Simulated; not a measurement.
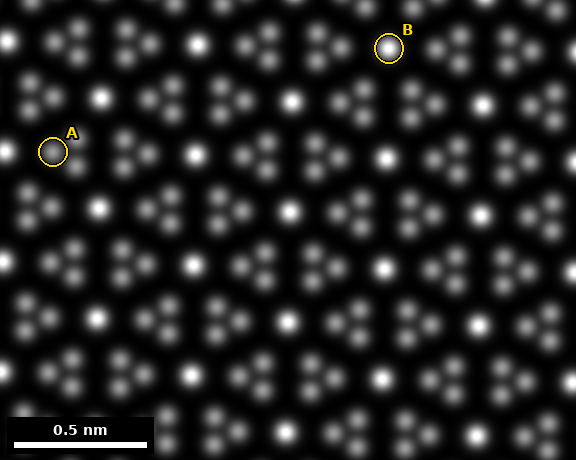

HAADF-like image of W (Pm-3n, No. 223) along [111]. Simulated incoherent Z contrast: every atom adds Z^1.6 spread by a probe of 0.59 Å full width; channelling and multiple scattering are left out. The probe carries 25 % of its weight in a tail 2.5 times as wide. The display is stretched by a gamma of 0.8; percentages refer to the linear signal. Structure used: the end point of a relaxation with DFT, RPBE, plane waves (420 eV) with PAW, scalar-relativistic.

Q: What lies under each ring?

A: W (1 W per 8.83 Å along the beam; about 50 % of the brightest peak). B: W (2 W per 8.83 Å along the beam; the brightest kind). Brightness is counted from the darkest point of the image.

Time and hardware: the RPBE relaxation behind this took 14 s of wall time on 4 threads of Intel Xeon Platinum 8259CL (Skylake/Cascade Lake). Shared host; development build.
